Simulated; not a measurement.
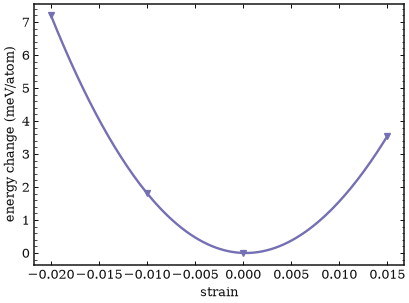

Energy change against strain for Pt, space group Fm-3m (No. 225).

The energy rises on both sides of the starting structure, which is therefore a minimum along this path. The energy change is 7.20 meV/atom at strain −0.020 and 3.54 meV/atom at 0.015; the lowest computed point is at strain 0.000 (0.00 meV/atom), and no other minimum shows.

Computed with an electronic-structure code: homogeneous strain of a crystal along one Voigt pattern with engineering shear, fractional coordinates fixed, by plane-wave density functional theory with PAW datasets, free energies less that of the undisturbed cell; scalar-relativistic. Level: PBEsol, no spin polarisation.

| setting | value |
| --- | --- |
| wave cutoff | 420 eV |
| k mesh | 26×26×26 |
| occupations | Gaussian |
| smearing width | 0.15 eV |
| k shift | (0, 0, 0) (mesh steps) |
| start | relaxed |
| strain pattern | (1, 0, 0, 0, 0, 0) (xx yy zz yz xz xy with engineering shear) |

The given structure:
```yaml
crystal:
  lattice:
    - [0.00000, 1.95903, 1.95903]
    - [1.95903, 0.00000, 1.95903]
    - [1.95903, 1.95903, 0.00000]
  atoms:
    - { symbol: Pt, position: [0.00000, 0.00000, 0.00000] }
```

Timing: 4 of the runs behind this (PBEsol single point) needed 2.9 to 29 s of wall time each, on 1 to 2 threads of Intel Xeon Platinum 8375C (Ice Lake) or Intel Xeon at 2.5 GHz (Skylake/Cascade Lake). The hosts were shared, so the times are rough. The program was a development build.
